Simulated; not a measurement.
Geometry relaxation, with input and output: Al₂Os

Al₂Os (3 atoms in the cell), computed with DFT r2SCAN, scalar-relativistic, plane waves, PAW, no spin polarisation.

The structure derives from a Materials Project entry. It belongs to a series of runs on one base structure; here: relaxed at -3 GPa. Figures and captions count atoms from 1; the log counts them from 0 in places.

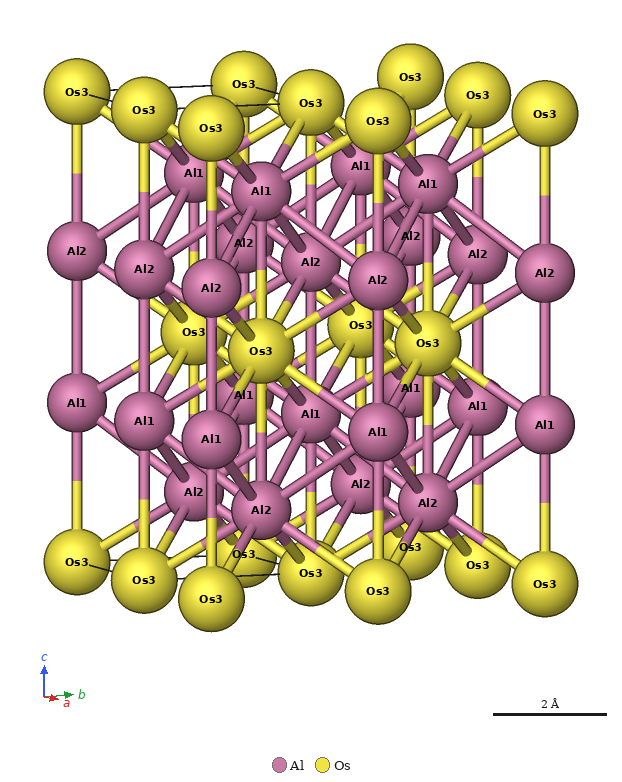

Fig. 1: The starting structure (ball-and-stick view of the cell 2 times as large as that of the calculation, set on its symmetry axes, repeated 2 × 2 × 1, seen slightly off an axis; atoms are numbered from 1 in the order of the input).

**The input**
```yaml
crystal:
  lattice:
    - [-1.5934010096, 1.5934010096, 4.1939014882]
    - [1.5934010096, -1.5934010096, 4.1939014882]
    - [1.5934010096, 1.5934010096, -4.1939014882]
  atoms:
    - { symbol: Al, position: [0.3387026366, 0.3387026366, 0.0] }
    - { symbol: Al, position: [0.6612973634, 0.6612973634, 0.0] }
    - { symbol: Os, position: [0.0, 0.0, 0.0] }
basis:
  ecutwfc: 500
kpoints:
  mp_grid: { grid: [16, 16, 16] }
hamiltonian:
  xc: r2scan
scf:
  occupations: { method: gaussian, width: 0.02 }
output:
  forces: true
  stress: true
  eigenvalues: true
relax:
  adjacent_minimum: "off"
  f_tol: 0.008
  max_steps: 50
  cell: { stress_tol: 0.08, p_target: -3.0 }
```

Machine: 1 thread of an Arm (aarch64) CPU, shared host.

**What the program printed**
```
basis.fft_grid_basis auto: the FFT boxes are laid along the combinations [[1, 0, 1], [0, 1, 1], [0, 0, 1]] of the cell's own vectors, 3.187, 3.187 and 4.761 Å long. The dense box has 24×24×36 points. Along the cell's own vectors, as sized, it would have 36×36×36, 2.25 times as many. Of the 16 symmetry operations that the crystal satisfies within crystal.symmetry.tolerance (time reversal apart; of a slab, those that keep its plane) the dense box along the cell's own vectors carries 16, and the one as laid loses 12 of those. basis.fft_grid_basis: typed keeps the cell's own vectors: state it where this run's energies or levels are differenced outside the engine with another run's, or held beside a run that keeps those vectors.
Engine: dft, aarch64-unknown-linux-gnu
Pseudopotentials: kind: paw
Pseudopotential: Al, paw, valence charge 3, recommended cutoff 500 eV (meta_gga), Al.paw
Pseudopotential: Os, paw, valence charge 16, recommended cutoff 500 eV (meta_gga), Os.paw
Functional definition: r2SCAN
  parameter k0 = 0.174
  parameter k1 = 0.065
  parameter a1 = 4.9479
  exchange = r2scan_x(k0 = k0, k1 = k1, a1 = a1)
  correlation = r2scan_c
Crystal: 3 atoms, lattice volume = 42.592 Å³
Basis set: ecut = 500 eV, 1071 PW (Γ), FFT grids on a1+a3, a2+a3, a3, exchange–correlation on 96×96×144 points (64 copies of the dense FFT grid, shifted against one another)
Bands: 15, of which v1, the nominal top of the filled ones, is band 11 counted from 1 (10 counted from 0)
Symmetry: 16 space group operations
Space group: I4/mmm (ITA 139), of the structure as read, at distance tolerance 3.5e-5 Å
k-points: 349 of 4096
Non-local potential: Al, projectors of the file, l = 0: 2, l = 1: 2, l = 2: 1
Non-local potential: Os, projectors of the file, l = 0: 3, l = 1: 2, l = 2: 2, l = 3: 1
PAW form: soft (Blöchl's): semilocal exchange-correlation on the pseudo side does not see the compensation charge
PAW frozen core: Al, regenerated for the run's functional (the file was generated under x = pbe(κ = 0.804, μ = 0.2195149727645171), c = pbe(β = 0.06672455060314922))
PAW frozen core: Os, regenerated for the run's functional (the file was generated under x = pbe(κ = 0.804, μ = 0.2195149727645171), c = pbe(β = 0.06672455060314922))
PAW one-centre angular grid: Al, 302 points (default); XC on 160 Gauss nodes
PAW one-centre angular grid: Os, 590 points (default); XC on 160 Gauss nodes
Initial density: superposition of atomic densities (neutral atoms: chi_scale 0, normalization atom), corrected by the library's trained network
Initial wavefunctions: pseudopotential atomic-orbital guess
Functional: x = r2scan, c = r2scan; τ floored in thin density (d = 2e-4 eV/Å³)
SCF iter   1: F=—  HF=-12480.299675 eV  |F-HF|=—  |Δ(HF+E_count)|=         —  Δρ=9.85e-3  dr2=5.56e-2  dr2_τ=6.00e-2  ethr=1.77e-3  ⟨swp⟩=6.0  Hψ=30187  notcnv=0
preconditioner: auto → none  [insulator: Δε(μ)=0.395 eV  Ē_g=8.014 eV  σ=0.020 eV  W_gap=1.00  n_scr=10 (ndim 8)  ℏωp=21.3 eV  f_vac=0.000  D(μ)=0.00/eV (n_scr^D=0)  ε∞_Penn≈8.1]
SCF iter   2: F=—  HF=-12480.343716 eV  |F-HF|=—  |Δ(HF+E_count)|=   4.40e-2  Δρ=9.42e-3  dr2=6.96e-2  dr2_τ=1.30e-2  ethr=2.53e-4  ⟨swp⟩=2.1  Hψ=11783  notcnv=0
SCF iter   3: F=—  HF=-12480.330162 eV  |F-HF|=—  |Δ(HF+E_count)|=   1.36e-2  Δρ=3.22e-3  dr2=1.67e-3  dr2_τ=2.18e-4  ethr=2.53e-4  ⟨swp⟩=2.0  Hψ=8299  notcnv=0
SCF iter   4: F=—  HF=-12480.330466 eV  |F-HF|=—  |Δ(HF+E_count)|=   3.04e-4  Δρ=2.61e-4  dr2=1.92e-5  dr2_τ=1.12e-5  ethr=7.61e-6  ⟨swp⟩=2.4  Hψ=9276  notcnv=0
SCF iter   5: F=—  HF=-12480.330463 eV  |F-HF|=—  |Δ(HF+E_count)|=   2.51e-6  Δρ=9.27e-5  dr2=2.20e-6  dr2_τ=3.89e-7  ethr=8.74e-8  ⟨swp⟩=2.2  Hψ=7922  notcnv=0
SCF iter   6: F=—  HF=-12480.330464 eV  |F-HF|=—  |Δ(HF+E_count)|=   1.14e-6  Δρ=2.34e-5  dr2=1.17e-7  dr2_τ=1.28e-8  ethr=1.00e-8  ⟨swp⟩=2.5  Hψ=7829  notcnv=0
SCF iter   7: F=-12480.330464 eV  HF=-12480.330464 eV  |F-HF|=6.44e-10  |Δ(HF+E_count)|=   8.46e-8  Δρ=2.20e-6  dr2=1.33e-9  dr2_τ=1.25e-10  ethr=4.55e-10  ⟨swp⟩=4.0  Hψ=16725  notcnv=0
SCF 1 converged in 7 iterations: F = -12480.330464 eV  dr2 = 1.33e-9
  greatest PAW one-centre occupation: 1.000 electrons in one spin orbital (limit 2), on the Os atom at site 2 (counted from 0), in its partial waves of l = 0
relax step   1: F+E_penalty+E_count = -12480.33046448 eV  Δ(F+E_penalty+E_count) = +0.000e0 eV  max|allowed force component| = 9.761e-2 eV/Å  Δτ_max = 0.0000 Å  P = -5.593 GPa  Ω = 42.592 Å³  (7 SCF iters, dr2 threshold 1.00e-7 eV, accepted)
Crystal: 3 atoms, lattice volume = 41.776 Å³
Basis set: ecut = 500 eV, 1055 PW (Γ), FFT grids on a1+a3, a2+a3, a3, exchange–correlation on 96×96×144 points (64 copies of the dense FFT grid, shifted against one another)
Initial density: handed on by an earlier stage of this run
Initial wavefunctions: those handed on with the density
iter 1 solved again at ethr=9.31e-7 eV; its pass at ethr=3.10e-3 eV (dr2=2.05e-4 eV) is discarded
SCF iter   1: F=—  HF=-12480.341842 eV  |F-HF|=—  |Δ(HF+E_count)|=         —  Δρ=8.02e-4  dr2=1.99e-4  dr2_τ=1.06e-2  ethr=9.31e-7  ⟨swp⟩=1.1  Hψ=33813  notcnv=0
preconditioner: auto → none  [insulator: Δε(μ)=0.474 eV  Ē_g=8.148 eV  σ=0.020 eV  W_gap=1.00  n_scr=10 (ndim 8)  ℏωp=21.5 eV  f_vac=0.000  D(μ)=0.00/eV (n_scr^D=0)  ε∞_Penn≈8.0]
SCF iter   2: F=—  HF=-12480.349720 eV  |F-HF|=—  |Δ(HF+E_count)|=   7.88e-3  Δρ=5.69e-4  dr2=1.09e-4  dr2_τ=6.27e-6  ethr=9.05e-7  ⟨swp⟩=2.0  Hψ=10470  notcnv=0
SCF iter   3: F=—  HF=-12480.349811 eV  |F-HF|=—  |Δ(HF+E_count)|=   9.14e-5  Δρ=7.18e-4  dr2=4.59e-4  dr2_τ=5.50e-5  ethr=4.97e-7  ⟨swp⟩=2.0  Hψ=8673  notcnv=0  recentre
SCF iter   4: F=—  HF=-12480.349714 eV  |F-HF|=—  |Δ(HF+E_count)|=   9.72e-5  Δρ=6.31e-5  dr2=2.18e-6  dr2_τ=1.27e-6  ethr=4.97e-7  ⟨swp⟩=2.1  Hψ=7655  notcnv=0
SCF iter   5: F=-12480.349714 eV  HF=-12480.349714 eV  |F-HF|=1.05e-8  |Δ(HF+E_count)|=   7.24e-8  Δρ=1.37e-5  dr2=4.01e-8  dr2_τ=5.34e-9  ethr=1.36e-9  ⟨swp⟩=3.6  Hψ=23217  notcnv=0
SCF 2 converged in 5 iterations: F = -12480.349714 eV  dr2 = 4.01e-8
relax step   2: F+E_penalty+E_count = -12480.34971389 eV  Δ(F+E_penalty+E_count) = -1.925e-2 eV  max|allowed force component| = 4.723e-2 eV/Å  Δτ_max = 0.0031 Å  P = -1.742 GPa  Ω = 41.776 Å³  energy of the carried Pulay correction = +2.415e-4 eV  (5 SCF iters, dr2 threshold 3.00e-7 eV, accepted)
Crystal: 3 atoms, lattice volume = 42.035 Å³
Basis set: ecut = 500 eV, 1063 PW (Γ), FFT grids on a1+a3, a2+a3, a3, exchange–correlation on 96×96×144 points (64 copies of the dense FFT grid, shifted against one another)
iter 1 solved again at ethr=1.67e-7 eV; its pass at ethr=3.10e-3 eV (dr2=3.68e-5 eV) is discarded
SCF iter   1: F=—  HF=-12480.345015 eV  |F-HF|=—  |Δ(HF+E_count)|=         —  Δρ=3.49e-4  dr2=4.13e-5  dr2_τ=1.12e-3  ethr=1.67e-7  ⟨swp⟩=2.0  Hψ=32349  notcnv=0
preconditioner: auto → none  [insulator: Δε(μ)=0.495 eV  Ē_g=8.096 eV  σ=0.020 eV  W_gap=1.00  n_scr=10 (ndim 8)  ℏωp=21.4 eV  f_vac=0.000  D(μ)=0.00/eV (n_scr^D=0)  ε∞_Penn≈8.0]
SCF iter   2: F=—  HF=-12480.345880 eV  |F-HF|=—  |Δ(HF+E_count)|=   8.65e-4  Δρ=1.68e-4  dr2=6.61e-6  dr2_τ=1.31e-6  ethr=1.67e-7  ⟨swp⟩=2.0  Hψ=9074  notcnv=0
SCF iter   3: F=—  HF=-12480.345880 eV  |F-HF|=—  |Δ(HF+E_count)|=   1.92e-7  Δρ=3.14e-5  dr2=5.84e-7  dr2_τ=2.08e-7  ethr=3.01e-8  ⟨swp⟩=2.5  Hψ=8176  notcnv=0
SCF iter   4: F=—  HF=-12480.345881 eV  |F-HF|=—  |Δ(HF+E_count)|=   2.80e-7  Δρ=4.36e-5  dr2=1.61e-6  dr2_τ=2.03e-7  ethr=1.36e-9  ⟨swp⟩=5.6  Hψ=22969  notcnv=0
SCF iter   5: F=-12480.345880 eV  HF=-12480.345880 eV  |F-HF|=3.86e-8  |Δ(HF+E_count)|=   3.30e-7  Δρ=7.69e-6  dr2=4.93e-8  dr2_τ=5.22e-9  ethr=1.36e-9  ⟨swp⟩=2.6  Hψ=18530  notcnv=0
SCF 3 converged in 5 iterations: F = -12480.345880 eV  dr2 = 4.93e-8
relax step   3: F+E_penalty+E_count = -12480.34588038 eV  Δ(F+E_penalty+E_count) = +3.834e-3 eV  max|allowed force component| = 7.762e-3 eV/Å  Δτ_max = 0.0009 Å  P = -3.018 GPa  Ω = 42.035 Å³  energy of the carried Pulay correction = +1.643e-4 eV  (5 SCF iters, dr2 threshold 3.00e-7 eV, accepted)
Initial wavefunctions: pseudopotential atomic-orbital guess (no wavefunctions were taken with the density)
iter 1 solved again at ethr=2.52e-8 eV; its pass at ethr=3.10e-3 eV (dr2=5.53e-6 eV) is discarded
SCF iter   1: F=—  HF=-12480.345726 eV  |F-HF|=—  |Δ(HF+E_count)|=         —  Δρ=2.95e-5  dr2=9.18e-8  dr2_τ=5.31e-7  ethr=2.52e-8  ⟨swp⟩=3.1  Hψ=44274  notcnv=0
preconditioner: auto → none  [insulator: Δε(μ)=0.494 eV  Ē_g=8.097 eV  σ=0.020 eV  W_gap=1.00  n_scr=10 (ndim 8)  ℏωp=21.4 eV  f_vac=0.000  D(μ)=0.00/eV (n_scr^D=0)  ε∞_Penn≈8.0]
SCF iter   2: F=—  HF=-12480.345721 eV  |F-HF|=—  |Δ(HF+E_count)|=   5.38e-6  Δρ=1.49e-5  dr2=5.31e-8  dr2_τ=1.50e-8  ethr=4.17e-10  ⟨swp⟩=2.2  Hψ=7791  notcnv=0
SCF iter   3: F=—  HF=-12480.345721 eV  |F-HF|=—  |Δ(HF+E_count)|=   1.36e-9  Δρ=1.03e-5  dr2=1.28e-8  dr2_τ=8.01e-9  ethr=2.42e-10  ⟨swp⟩=2.3  Hψ=7599  notcnv=0
SCF iter   4: F=—  HF=-12480.345721 eV  |F-HF|=—  |Δ(HF+E_count)|=   4.82e-9  Δρ=4.34e-6  dr2=1.93e-9  dr2_τ=9.89e-10  ethr=5.84e-11  ⟨swp⟩=1.4  Hψ=6068  notcnv=0
SCF iter   5: F=-12480.345721 eV  HF=-12480.345721 eV  |F-HF|=4.91e-11  |Δ(HF+E_count)|=   1.33e-9  Δρ=9.14e-7  dr2=7.24e-11  dr2_τ=4.80e-11  ethr=1.00e-12  ⟨swp⟩=3.0  Hψ=20055  notcnv=0
SCF 4 converged in 5 iterations: F = -12480.345721 eV  dr2 = 7.24e-11
relax step   4: F+E_penalty+E_count = -12480.34572054 eV  Δ(F+E_penalty+E_count) = +1.598e-4 eV  max|allowed force component| = 7.798e-3 eV/Å  Δτ_max = 0.0000 Å  P = -3.020 GPa  Ω = 42.035 Å³  stress off target by 5.46e-2 GPa  SCF on the basis re-selected at this cell (its energy is not comparable with the rows above)  (5 SCF iters)
```

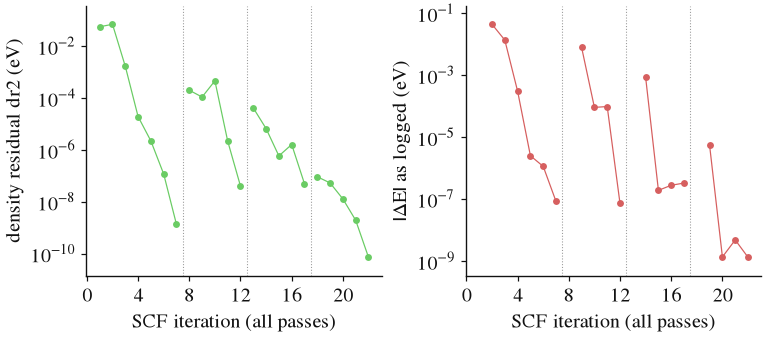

Fig. 2: Convergence of the self-consistent field: density residual dr2 and size of the energy change against the SCF iteration. The dotted lines part the SCF passes of the relaxation: geometry steps, rejected trials and re-solves on a re-selected basis. The passes take 7, 5, 5 and 5 iterations.

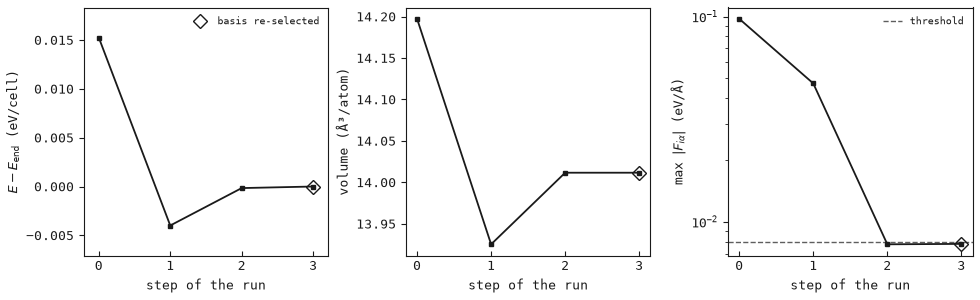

Fig. 3: Progress of the relaxation, step by step (the first geometry is step 0 here and step 1 in the log). After 2 geometry steps the energy has fallen by 15.4 meV per cell of the calculation. The largest force component goes from 0.098 to 0.0078 eV/Å. The pressure goes from −5.59 to −3.02 GPa. The atoms keep their places relative to the cell (all moves are under 0.005 Å). A last SCF at the same geometry on a re-selected plane-wave basis shifts the energy by +0.2 meV per cell of the calculation.

```
basis re-selected at this cell: Δ(F+E_penalty+E_count) = +1.598e-4 eV, ΔP = -0.002 GPa vs the last step (what re-selecting the basis moved, of the pressure what is left beyond the Pulay correction that the steps carried, after the strain that the cell walked since its last selection, with what the two solves' SCF thresholds leave and, on support functions, any second-order correction that the steps lacked; it is no measure of the basis error at this ecutwfc). This SCF's stress stands 5.46e-2 GPa from its target on what of the cell is left free (relax.cell.stress_tol is 8.00e-2 GPa) and its largest allowed force component is 7.80e-3 eV/Å (relax.f_tol is 8.00e-3 eV/Å): within both
SCF converged after 5 iterations
Free energy (F): -12480.345721 eV
Harris-Foulkes:  -12480.345721 eV  (|F-HF|=4.91e-11)
Internal energy: -12480.345721 eV  (E = F + TS)
E sigma→0 (E₀):  -12480.345721 eV
Fermi energy:    14.768270 eV
--- Per-component energies (eV) ---
  E_band       = -194.129296
  E_kinetic    = 615.413742
  E_local      = -1615.545664  (includes V_loc(G=0)·N_el)
  E_nonlocal   = 17.300955
  E_hartree    = 686.171109
  E_xc         = -329.121295
  E_vxc        = -380.661340  (∫ρ·V_xc dr)
  E_paw        = -9985.885271  (= ΣΔE_a)
  E_vpaw       = -224.305801  (= ΣTr[D̂ρ^β])
  E_aug_tail   = -0.000151  (compensation charges beyond the density's cutoff)
  E_vtau       = 21.326481  (kinetic-family band-sum trace: ∫τ·v_τ [+ j·A + Jᵃ·Aᵃ] dr)
  E_ewald      = -1868.173917
  E_core_change = -0.505229  (= ΣΔE_core)
  E_smearing   = -0.000000  (= −TS)
  E_closure    = -0.000000  (closes the sum)
  Σ components = -12480.345721   (vs F -12480.345721, Δ=0.00e0)
--- Forces (eV/Å), atoms counted from 1 ---
  atom   1  Al     0.00000000     0.00000000     0.00779778
  atom   2  Al    -0.00000000    -0.00000000    -0.00779778
  atom   3  Os     0.00000000     0.00000000     0.00000000
  max |Σ_I F_I| component: 1.04e-17 eV/Å
--- Stress (GPa, compression-positive) ---
       -3.002212       0.000000       0.000000
        0.000000      -3.002212      -0.000000
        0.000000       0.000000      -3.054555
  P = ⅓ Tr σ = -3.0197 GPa (-30.197 kbar)
--- Band table (eV; the first three rows and the last of 349) ---
  k-point 0: bands = ["-73.2305", "-32.0904", "-32.0904", "-31.9501", "2.5268", "8.5781", "10.4980", "12.4143", "12.4143", "12.6093", "13.7128", "17.8225", "19.1663", "20.4613", "20.4613"]
  k-point 1: bands = ["-73.2302", "-32.0950", "-32.0947", "-31.9492", "2.6672", "8.7003", "10.5580", "11.8377", "12.2008", "13.2645", "13.4902", "17.7898", "18.9787", "20.1548", "20.3822"]
  k-point 2: bands = ["-73.2293", "-32.1080", "-32.1069", "-31.9465", "3.0817", "9.0505", "10.7397", "11.3037", "11.6588", "12.8721", "13.9816", "17.7057", "18.6445", "19.6196", "19.6610"]
  k-point 348: bands = ["-73.2305", "-32.0905", "-32.0905", "-31.9527", "4.7876", "5.0902", "10.2752", "11.7831", "13.0468", "13.0468", "13.7547", "17.4527", "17.4527", "21.3718", "21.7109"]
--- Relaxed structure (3 steps of the walk, 3 accepted, 1 SCFs on fresh bases) ---
  F+E_penalty+E_count = -12480.34572054 eV   max|allowed force component| = 7.798e-3 eV/Å   (the final SCF, on the basis selected at the relaxed cell)
  cell:  # Å, volume = 42.0350 Å³
    - [-1.5863471611797848, 1.5863471611797848, 4.175943086217163]
    - [1.5863471611797848, -1.5863471611797848, 4.175943086217163]
    - [1.5863471611797848, 1.5863471611797848, -4.175943086217163]
  atoms:
    - { symbol: Al, position: [0.33896671950213647, 0.33896671950213647, -2.85805973829949e-36] }
    - { symbol: Al, position: [0.6610332804978636, 0.6610332804978636, -6.943432452247972e-37] }
    - { symbol: Os, position: [5.17037501017144e-20, 5.1703750101714397e-20, 4.406687046517231e-36] }
```

**Key numbers**

- outcome: converged
- space group (tolerance 0.01 Å): I4/mmm (139)
- electrons treated: 22
- free energy: −12480.3457 eV
- Fermi energy: 14.768 eV
- gap on the k-point mesh: 0.49 eV
- pressure: −3.02 GPa
- final volume: 42.03 Å³
- largest force (length of the vector) at the end: 0.008 eV/Å
- final cell: a = 4.740 Å, b = 4.740 Å, c = 4.740 Å, α = 140.90°, β = 140.90°, γ = 56.49°
- wall time: 1.9 min
- peak memory: 0.66 GiB

Spin–orbit coupling is left out, which matters for Os.
